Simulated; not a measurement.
MgPd

Input file:

```
crystal:
  lattice:
    - [3.16, 0.0, 0.0]
    - [0.0, 3.16, 0.0]
    - [0.0, 0.0, 3.16]
  atoms:
    - { symbol: Mg, position: [0.0, 0.0, 0.0] }
    - { symbol: Pd, position: [0.5, 0.5, 0.5] }
basis:
  ecutwfc: 500
kpoints:
  mp_grid: { grid: [16, 16, 16] }
hamiltonian:
  xc: r2scan
scf:
  occupations: { method: gaussian, width: 0.15 }
output:
  forces: true
  stress: true
  eigenvalues: true
  write_density: true
  write_potential: true
  elf: true
  volumetric_format: npy
```

Command:

```sh
dft run input.yaml --threads 1 --pin off --max-ram 2560MiB --backend cpu --events-out ev --progress --plain --runs-dir out
```

Below, planes, directions and counts refer to the conventional cell (a = 3.16 Å, b = 3.16 Å, c = 3.16 Å, α = 90.00°, β = 90.00°, γ = 90.00°).

Space group Pm-3m.

These are results of DFT r2SCAN, scalar-relativistic, plane waves, PAW, not measurements.

> Predict the valence pseudo-density and electron localisation function between the atoms.

Mg–Pd (2.74 Å): the density is about 0.22 e/Å³ at the midpoint; the ELF is about 0.30 at the midpoint: no shared electron pair shows on this line.

> Does the calculation give a band gap?

It has no gap at the Fermi level at this level of theory.

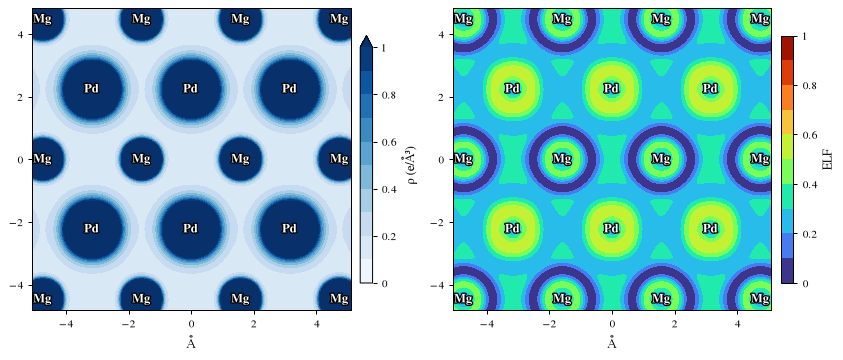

Computed valence pseudo-density and electron localisation function on the (011) plane of the conventional cell, in this order. 

Core electrons are frozen (PAW), and the valence fields are smoothed inside the atomic spheres.

A run of the r2SCAN single point behind this (2 atoms in its input) needed 12 s of wall time on one thread of Arm Neoverse V2, with a peak memory of 0.43 GiB. The host was shared with other jobs. The program was a development build.
